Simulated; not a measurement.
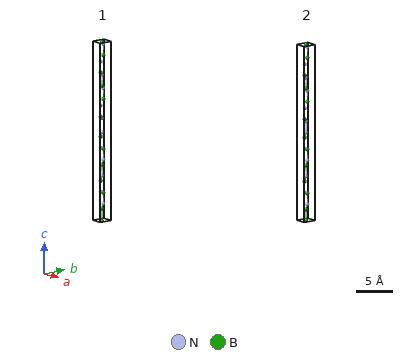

Two geometries of an interface cell of composition BN, drawn at one scale. One is the start of a relaxation, the other its converged end. Style: ball-and-stick. Shown: the cell of the calculation (origin shifted), slightly off an axis.

Method: DFT PBE, scalar-relativistic, plane waves, PAW. Settings: plane-wave cutoff 420 eV; k-point mesh 12 × 12 × 1; occupations gaussian; smearing width 0.05 eV; no spin polarisation; cell relaxed at fixed a, b, alpha, beta, gamma; force threshold 0.02 eV/Å; at most 60 steps.

> Which of the two is the end point?

Structure 1 is the relaxed one. Case: symmetric tilt boundary Sigma 3 (1 1 1), mirror between planes, shift [0, 0]. After 7 accepted moves (11 points after the start) the energy has fallen by 0.977 eV per cell of the calculation. Largest force component: 4.3 eV/Å at the start, 0.0026 eV/Å at the end. Pressure: 4.90 GPa at the start and 0.80 GPa at the end. The line search rejected the trial steps at points 4, 6 of the run, counted from 0. The SCF was repeated twice at an unchanged geometry on a basis and grid sized afresh for the cell, which shifted the energy by 19.5 meV per cell of the calculation at most. The largest moves relative to the cell, 0.20 Å, are those of N atoms. By element the largest moves are N 0.20 Å, B 0.10 Å. Cell: a = b unchanged at 2.563 Å, c 25.113 → 25.574 Å (+1.8 %). Volume +1.8 %. Some distances before and after: N–N 1.570 → 1.993 Å, B–B 1.570 → 1.804 Å, B–N 1.570 → 1.607 Å, B–N 1.570 → 1.539 Å. Bond angles that change, for instance: N–B–N 109.5° → 106.0°, N–B–N 109.5° → 112.7°, B–N–B 109.5° → 112.7°. Cost: 3.6 min on 2 threads of Arm Neoverse V1, with other jobs on the host, peak memory 0.51 GiB.
